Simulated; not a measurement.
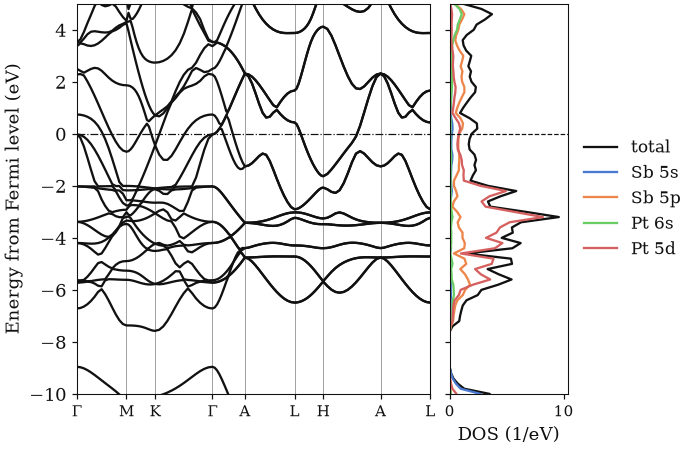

Band structure and density of states. Energies are counted from the Fermi level. The path runs straight from each named point to the next. The partial curves are projected on atomic shells.

What lattice type does the k path imply?

Answer. A hexagonal (primitive) lattice: the path Γ–M–K–Γ–A–L–H–A–L runs through the special points of its Brillouin zone.

The input:

```
crystal:
  lattice:
    - [4.1774426617, 0.0, 0.0]
    - [-2.0887213308, 3.6177714679, 0.0]
    - [0.0, 0.0, 5.5392039]
  atoms:
    - { symbol: Sb, position: [0.6666666667, 0.3333333333, 0.75] }
    - { symbol: Sb, position: [0.3333333333, 0.6666666667, 0.25] }
    - { symbol: Pt, position: [0.0, 0.0, 0.5] }
    - { symbol: Pt, position: [0.0, 0.0, 0.0] }
kpoints:
  mp_grid: { grid: [9, 9, 6] }
  band_path:
    path:
      - [0.0, 0.0, 0.0]
      - [0.5, 0.0, 0.0]
      - [0.3333333333, 0.3333333333, 0.0]
      - [0.0, 0.0, 0.0]
      - [0.0, 0.0, 0.5]
      - [0.5, 0.0, 0.5]
      - [0.3333333333, 0.3333333333, 0.5]
      - [0.0, 0.0, 0.5]
      - [0.5, 0.0, 0.5]
    npoints: 14
scf:
  occupations: { method: fermi_dirac, width: 0.05 }
hamiltonian:
  xc: lda
  pseudopotentials: { kind: all_electron, lapw: { basis_error: 0.001 } }
output:
  forces: true
  stress: true
  eigenvalues: true
  populations: true
  dos: { projected: true, de: 0.2, e_range: [-14, 8] }
```

Launched with:
```bash
dft run input.yaml --threads 1 --pin off --max-ram 4096MiB --backend cpu --events-out ev --progress --plain --runs-dir out
```

Metal, semiconductor or insulator?

Answer. A metal: 4 bands cross the Fermi level along this path.

Spin-orbit coupling is left out, which matters for Pt.

Cost: the run behind this (4 atoms in its input) took 75 s of wall time on one thread of Intel Xeon Platinum 8488C (Sapphire Rapids). The host was shared with other jobs. The program was a development build.
